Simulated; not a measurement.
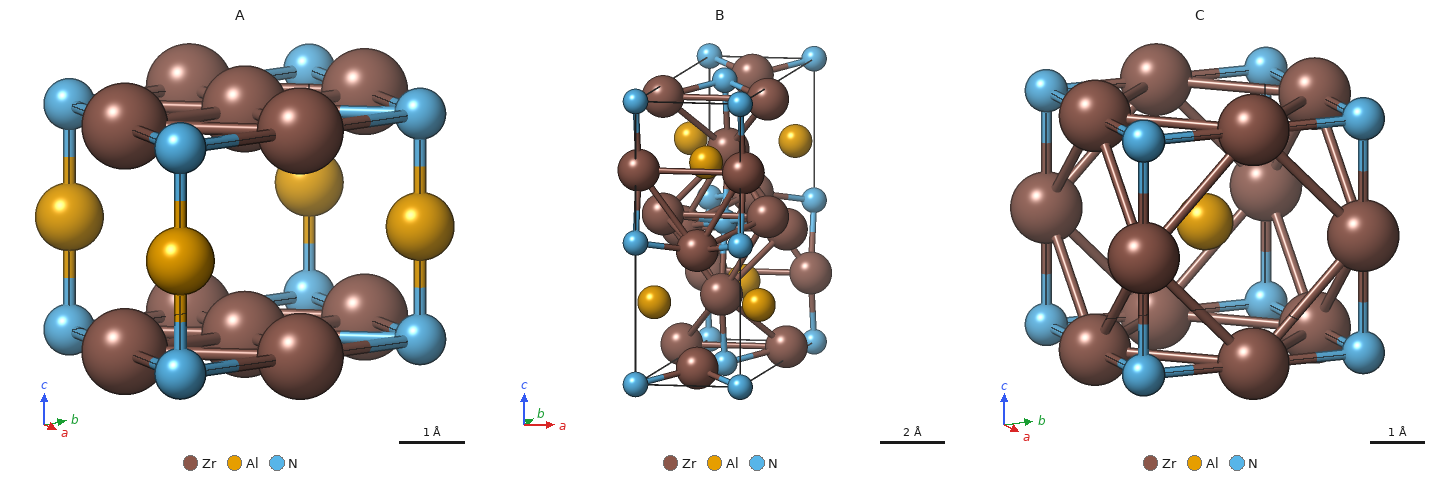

Three structures of Zr3AlN, each relaxed to rest (conventional cells in solid outline, small ones repeated, each panel with its own scale). Method: DFT PBE, scalar-relativistic, plane waves, PAW, without spin polarisation.

Question: What are the structures shown?

Answer: A: 5 atoms a cell on a primitive hexagonal lattice, P6/mmm; B: 20 atoms a cell on a base-centred orthorhombic lattice, Cmcm; C: cubic antiperovskite, Pm-3m.

Question: Rank them by energy, lowest first.

Answer: B, then C (+112 meV/atom) and A (+1103 meV/atom), energies at zero smearing.

Question: Collect the results in a table.

Answer:
| panel | structure | E − E(lowest) (meV/atom) | volume (Å³/atom) | gap (eV) |
| --- | --- | --- | --- | --- |
| B | Cmcm | 0 | 17.6 | metal |
| C | Pm-3m | 112 | 17.8 | metal |
| A | P6/mmm | 1103 | 18.8 | metal |

Some of these may be structure types tried for this composition rather than known phases, and the most stable form need not be among them. Gaps are taken on the k-mesh, the band path or extra points of each run.

Wall times: PBE cell relaxation (2 runs, 5 atoms), 16 to 52 s each; PBE single point (10 atoms), 4.1 min. They ran on one thread of Intel Xeon Platinum 8488C (Sapphire Rapids). Each time covers all that its run computed. The hosts were shared, so the times are rough. The program was a development build.
